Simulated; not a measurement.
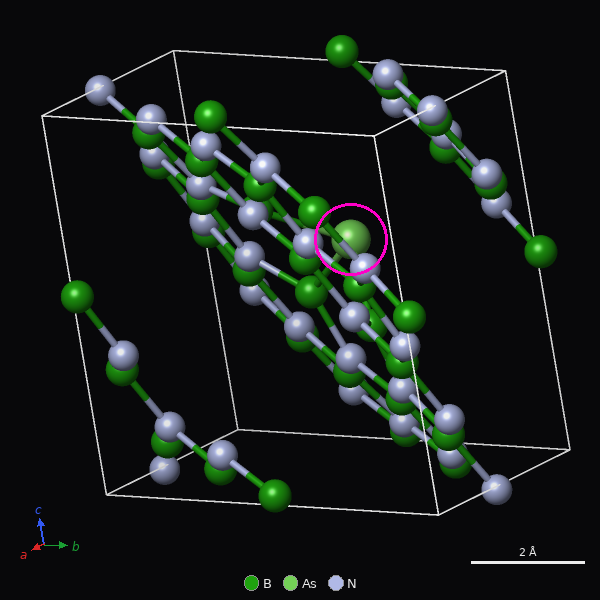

Ball-and-stick representation of a periodic structure, projected slightly off an axis. Thin lines show the supercell, with boundary atoms drawn in all their periodic places. The host is BN, in a cell of 48 sites, and the cell carries a charge of +1. A ring marks the defect's site.

**Describe the defect.**

Arsenic on a nitrogen site (a substitutional impurity). It is bonded to three B in a trigonal pyramidal arrangement at about 1.9 Å.

Level of theory and settings: unnamed code, DFT PBE+D3(BJ), scalar-relativistic, plane waves, PAW, a basis cut at 420 eV, a 1×1×1 k-point grid, Gaussian smearing of 0.01 eV, collinear spins.

**Does the cell have a net magnetic moment?**

Yes, 1.0 μB in the cell.

The atoms were relaxed in the host's cell with DFT PBE+D3(BJ), scalar-relativistic, plane waves, PAW.

A run of the PBE+D3(BJ) relaxation behind this (48 atoms in its input) took 46 s on 4 threads of Arm Neoverse N1, with a peak memory of 0.78 GiB. The machine was shared, and the program was a development build.
